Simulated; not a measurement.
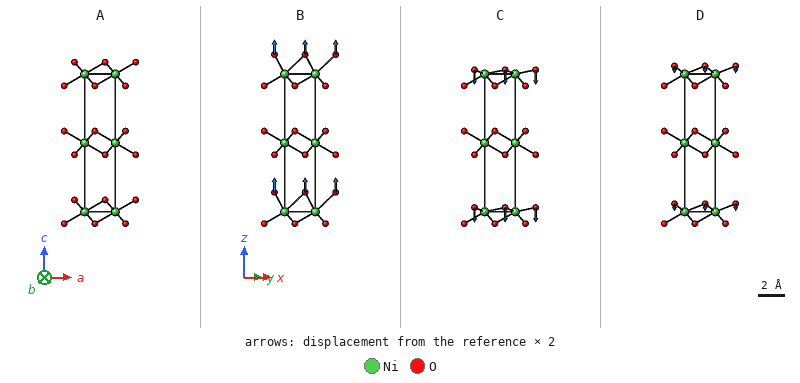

Energy scan for solid NiO₂ (P6_3/mmc), in which an O atom (one in each cell of 6 atoms) is moved along Cartesian [0 0 1], all else fixed. Style: ball-and-stick. Shown: the cell of the calculation, along the b axis. Blue arrows: displacements from the reference.

Theory: DFT PBEsol, scalar-relativistic, plane waves, PAW. Settings: plane-wave cutoff 420 eV; k-point mesh 12 × 12 × 4; occupations gaussian; smearing width 0.05 eV; no spin polarisation. Energies (free energies at the smearing named) are counted from the relaxed crystal.

Order these geometries by energy, lowest first.

Lowest first: A (the displacement 0.00 Å, 0.00 eV/cell), D (the displacement −0.30 Å, 0.88 eV/cell), B (the displacement 0.60 Å, 2.03 eV/cell), C (the displacement −0.60 Å, 3.26 eV/cell). Over the whole scan: of the computed points the lowest is at the displacement 0.00 Å, 0.00 eV/cell. The end points stand at 3.26 eV/cell (−0.60 Å) and 2.03 eV/cell (0.60 Å). The well is lopsided: at ±0.60 Å the energy is 1.6 times higher on the negative side. At the highest point the shortest interatomic distance is 1.64 Å, against 1.86 Å in the reference. The distortion takes the space group from P6_3/mmc to P3m1.

Limits of the set-up: layers or molecules are held without a dispersion correction, so any spacing between them is unreliable.

Cost: 6 of the runs behind this (PBEsol single point; inputs of 6 atoms) took 29 to 67 s of wall time each (median 52 s), on one thread of Intel Xeon at 2.5 GHz (Skylake/Cascade Lake). Launch command: `dft run input.yaml --threads 1 --pin off --max-ram 2560MiB --backend cpu --events-out ev --progress --plain --runs-dir out`. The hosts were shared, so the times are rough. The program was a development build.
